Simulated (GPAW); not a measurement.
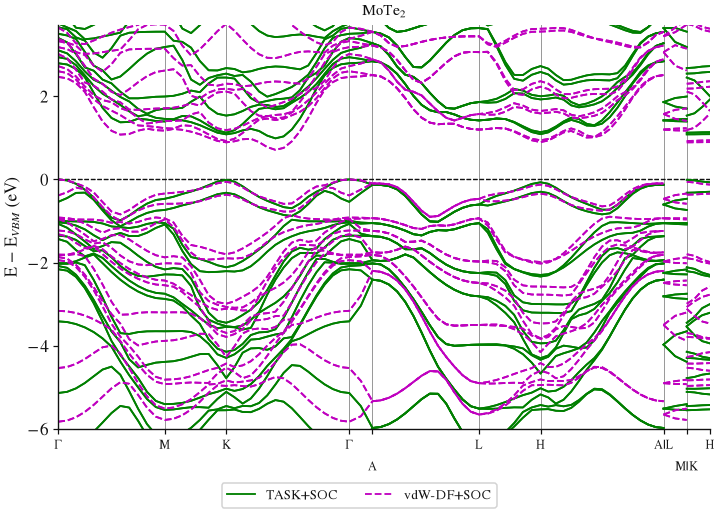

Band structures of MoTe2, space group P6_3/mmc, 6 atoms in the cell (a = 3.518 Å, c = 13.974 Å (hexagonal axes)), by two methods on the same cell. Each is counted from its own valence-band top.

> How do the methods compare?

TASK+SOC gives a gap of 0.99 eV along the path and vdW-DF+SOC gives a gap of 0.71 eV along the path. Over the top 3 filled bands the two differ by 0.07 eV on average.

Settings. TASK+SOC: GPAW PAW data sets (gpaw-data 1.2.1), spin-orbit coupling, no magnetisation, 5×5×2 k mesh, 600 eV cutoff, Fermi-Dirac smearing of 0.05 eV (GPAW 26.7.0). vdW-DF+SOC: GPAW PAW data sets (gpaw-data 1.2.1), spin-orbit coupling, no magnetisation, 5×5×2 k mesh, 600 eV cutoff, Fermi-Dirac smearing of 0.05 eV (GPAW 26.7.0).

Bands are joined in order of energy. The k mesh is coarse. Spin-orbit coupling was added after a scalar SCF, so levels and gaps hold it while energy, forces, pressure and moments don't. This program's spin-orbit splittings come out too wide for heavy elements. The PAW data sets were made with another functional. LDA, GGA and most meta-GGA functionals understate gaps. The cell is at 7 GPa in TASK+SOC.

Wall-clock times with 6 atoms in the input: TASK band structure, 4.1 min on one thread of AMD EPYC 9R45 (Zen 5); vdW-DF band structure with spin-orbit coupling, 4.8 min on one thread of Arm Neoverse V2. Each time covers all that its run computed. The hosts were shared, so the times are rough.
